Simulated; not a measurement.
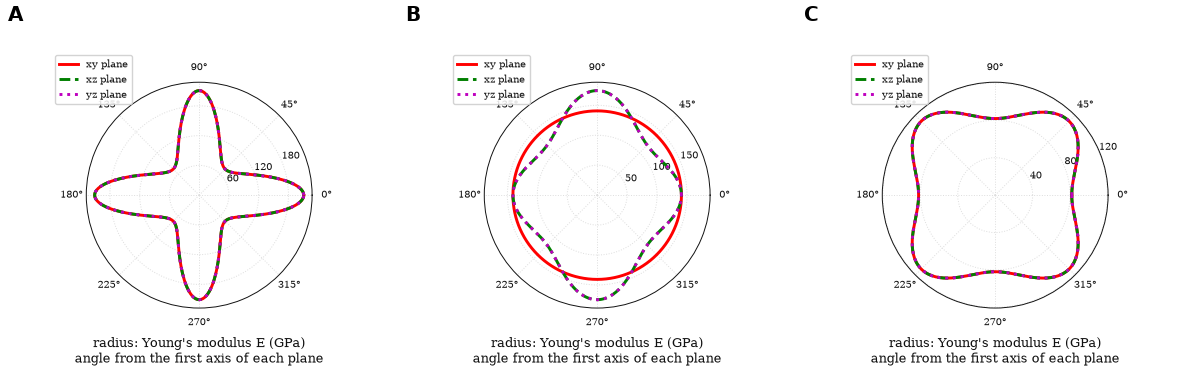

Each panel shows the Young's modulus as a function of direction in the xy, xz and yz planes for one of these solids: BeTe, F-43m (No. 216), 21.3 Å³/atom; Cu₃N, Pm-3m (No. 221), 13.8 Å³/atom; GaP, P6_3mc (No. 186), 20.2 Å³/atom.

Method: plane-wave DFT, no spin polarisation; elastic constants in Voigt order on the axes of the given cell. Level: LDA.

Q: Which panel belongs to which solid?

A: A is Cu₃N (E along x, y, z: 211, 211, 211 GPa); B is GaP (E along x, y, z: 141, 141, 175 GPa); C is BeTe (E along x, y, z: 81.8, 81.8, 81.8 GPa).

For Cu₃N, limits of the calculation: cell stressed by over 3 GPa.

Cost: 3 timed runs behind this (LDA elastic-constant) needed 15 s to 2.4 min of wall time each, on 2 threads of various AMD EPYC, Arm Neoverse and Intel Xeon processors. Shared hosts; development build.
